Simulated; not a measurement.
Consider SrGaGeH.

Input

```
crystal:
  lattice:
    - [4.1705895, 0.0, 0.0]
    - [-2.08529475, 3.6118364557, 0.0]
    - [0.0, 0.0, 4.9394686644]
  atoms:
    - { symbol: Sr, position: [0.0, 0.0, 0.0024425028] }
    - { symbol: Ga, position: [0.6666666667, 0.3333333333, 0.5576381771] }
    - { symbol: Ge, position: [0.3333333333, 0.6666666667, 0.4401874381] }
    - { symbol: H, position: [0.6666666667, 0.3333333333, 0.9040318819] }
basis:
  ecutwfc: 500
kpoints:
  mp_grid: { grid: [9, 9, 6] }
hamiltonian:
  xc: r2scan
scf:
  occupations: { method: gaussian, width: 0.02 }
output:
  forces: true
  stress: true
  eigenvalues: true
  write_density: true
  write_potential: true
  elf: true
  volumetric_format: npy
relax:
  adjacent_minimum: "off"
  f_tol: 0.01
  max_steps: 30
  cell: { stress_tol: 0.1, fix: [volume] }
```

Run with:

```sh
dft run input.yaml --threads 1 --pin off --max-ram 2560MiB --backend cpu --events-out ev --progress --plain --runs-dir out
```

Below, planes, directions and counts refer to the conventional cell (a = 4.19 Å, b = 4.19 Å, c = 4.90 Å, α = 90.00°, β = 90.00°, γ = 120.00°).

The fields are those of the relaxed geometry.

Space group P3m1; changed on purpose from its base cell (volume × 0.97, shape and atoms relaxed).

All numbers below come from an electronic-structure code, DFT r2SCAN, scalar-relativistic, plane waves, PAW.

What can the converged valence pseudo-density and electron localisation function tell about the bonding?

Ga–H (1.72 Å): the density is about 0.62 e/Å³ at the midpoint; the ELF climbs to about 1 towards the hydrogen.
Sr–H (2.46 Å): ρ is about 0.21 e/Å³ halfway; the ELF climbs to about 1 towards the hydrogen (a hydride-like H with a filled shell, bound largely ionically).
Sr–Ge (3.23 Å): ρ is about 0.12 e/Å³ halfway; the ELF peaks at about 0.65 in the valence shell of Ge, 1.3 Å from its nucleus, and drops to about 0.10 between the two atoms.
Sr–Ge (3.66 Å): the density is about 0.08 e/Å³ at the midpoint, with its minimum of 0.07 e/Å³ about 1.6 Å from Sr; the ELF peaks at about 0.60 in the valence shell of Ge, 1.3 Å from its nucleus, and drops to about 0.05 between the two atoms: no shared electron pair shows on this line.

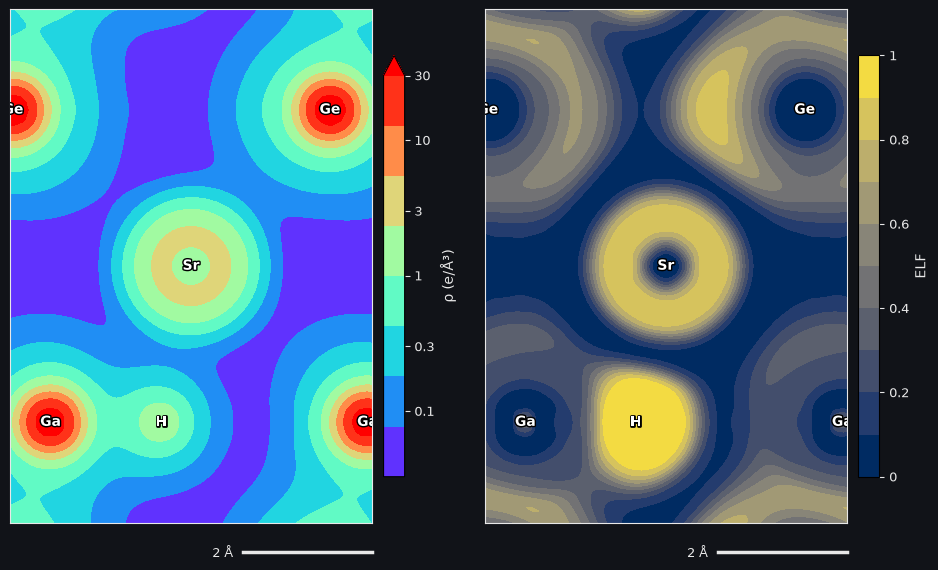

Computed valence pseudo-density and electron localisation function on the (110) plane of the conventional cell, in this order. 

Timing: the r2SCAN fixed-volume relaxation behind this (4 atoms in its input) took 2.8 min of wall time on one thread of Arm Neoverse V2. The host was shared, so the time is rough. The program was a development build.
